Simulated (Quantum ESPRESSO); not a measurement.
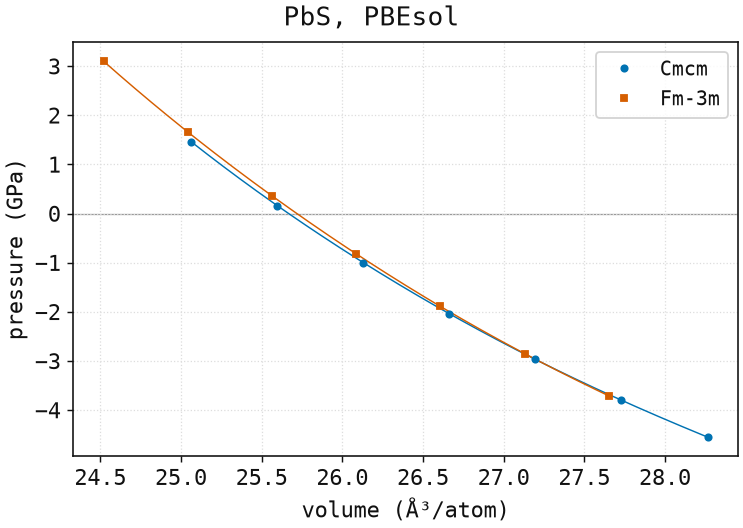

Plotted: pressure against volume, with one curve for each structure, for PbS.

Method: plane-wave DFT, no spin polarisation; energies at scaled volumes of the given cell, shape and fractions fixed, counted from the fit's minimum, third-order Birch-Murnaghan fit (Quantum ESPRESSO 7.5). Level: PBEsol.

- occupations: Fermi–Dirac
- smearing width: 0.05 eV

Settings that differ: Cmcm: density cutoff 4900 eV, wave cutoff 612 eV, k mesh 7×7×6, potentials GBRV-1.5-PBEsol; Fm-3m: density cutoff 3050 eV, wave cutoff 762 eV, k mesh 8×8×8, potentials PseudoDojo-0.4.1-SR-PBEsol-standard.

The numbers behind the figure:

Cmcm:
```json
{"volume (Å³/atom)": "25.06", "pressure (GPa)": "1.46"}
{"volume (Å³/atom)": "25.60", "pressure (GPa)": "0.16"}
{"volume (Å³/atom)": "26.13", "pressure (GPa)": "-1.00"}
{"volume (Å³/atom)": "26.66", "pressure (GPa)": "-2.04"}
{"volume (Å³/atom)": "27.20", "pressure (GPa)": "-2.97"}
{"volume (Å³/atom)": "27.73", "pressure (GPa)": "-3.80"}
{"volume (Å³/atom)": "28.26", "pressure (GPa)": "-4.55"}
```

Fm-3m:
```json
{"volume (Å³/atom)": "24.52", "pressure (GPa)": "3.10"}
{"volume (Å³/atom)": "25.04", "pressure (GPa)": "1.66"}
{"volume (Å³/atom)": "25.56", "pressure (GPa)": "0.36"}
{"volume (Å³/atom)": "26.09", "pressure (GPa)": "-0.82"}
{"volume (Å³/atom)": "26.61", "pressure (GPa)": "-1.89"}
{"volume (Å³/atom)": "27.13", "pressure (GPa)": "-2.85"}
{"volume (Å³/atom)": "27.65", "pressure (GPa)": "-3.71"}
```

Limits of the calculation: spin-orbit coupling left out, heavy elements; the atomic fractions, and in a volume scan the shape, are frozen while scaling, which makes layered, chain and framework solids too stiff.

Cost: of two timed runs behind this (PBEsol equation of state; inputs of 2 to 4 atoms), the shorter needed 2.4 min of wall time and the longer 30 min, on one thread of Arm Neoverse V1. Launch command: `OMP_NUM_THREADS=1 pw.x -in pw.in > pw.out`. The hosts were shared, so the times are rough.
